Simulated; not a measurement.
**DyAgSn: density, localisation and related maps**

```
Ag Sn Dy
1.0
     4.72557    0.00000    0.00000
    -2.36279    4.09247    0.00000
     0.00000    0.00000    7.41076
Ag Sn Dy
2 2 2
Cartesian
  2.3630 1.3640 2.2823
  0.0002 2.7284 5.9877
  2.3630 1.3640 5.3357
  0.0002 2.7284 1.6304
  0.0000 0.0000 0.0000
  0.0000 0.0000 3.7054
```

Space group P6₃mc (the run itself found P1); the SCF solution may not be the lowest one; Hubbard U of 7.06 eV on Dy f only; spin-polarised.

The calculation used DFT, PAW plane waves, r2SCAN+U.

The density is the valence pseudo-density of a PAW calculation; it isn't the true density close to the nuclei.

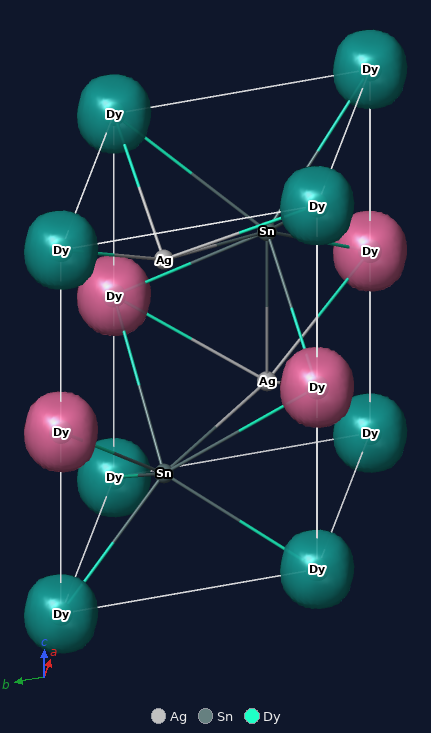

Figure 1. Isosurfaces of the spin density at +0.8 (teal) and −0.8 e/Å³ (pink), seen at an oblique angle. Sticks mark near contacts.

**Which atoms carry the moments, and with what signs?**

The largest spin moments sit on Dy: +5.1 μB and −5.1 μB in one cell of 6 atoms: antiferromagnetic in this solution, which needn't be the ground state, with every nearest magnetic neighbour opposed. The cell of the calculation (6 atoms) carries 0.0 μB of net spin moment.

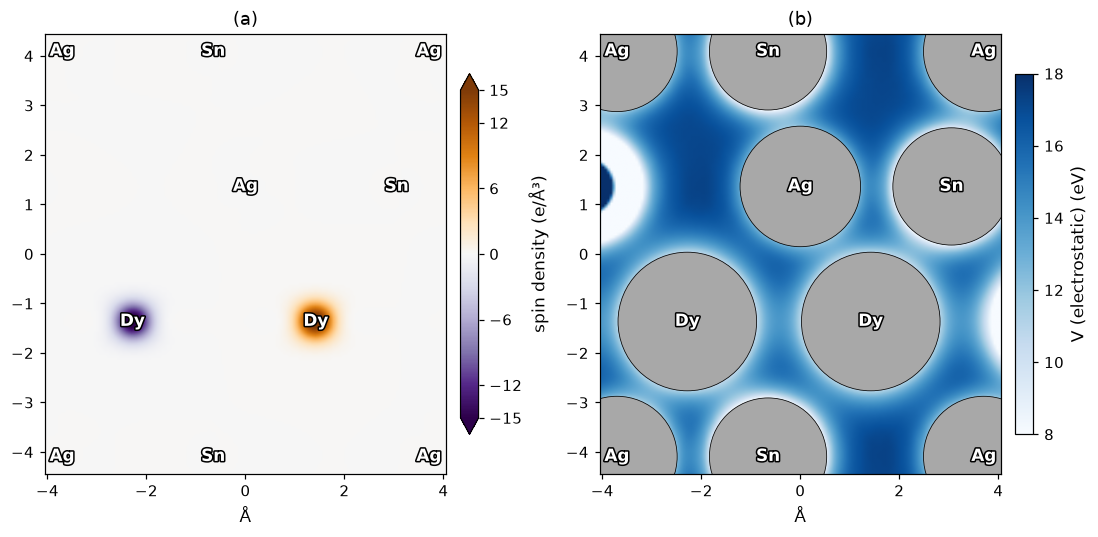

Figure 2. (a) spin density; (b) electrostatic potential energy of an electron on the (110) plane of the cell of the magnetic structure. Grey discs cover the atomic cores in the potential map.

**Interpret the plot.**

Atoms in the plane: Ag, Sn and Dy.

Outside the cores the potential energy rises away from the atoms and is highest about 2.0 Å from the nearest atoms; its zero is arbitrary.

**What Bader charges does the calculation give?**

Electrons move from Dy towards Ag and Sn. Bader charges: Ag −0.75, Sn −0.80 and Dy +1.54 e.

The run behind this (6 atoms in its input) took 3.9 min of wall time on one thread (processor not recorded). The command was `dft run input.yaml --threads 1 --pin off --max-ram 2560MiB --backend cpu --events-out ev --progress --plain --runs-dir out`. The program was a development build.
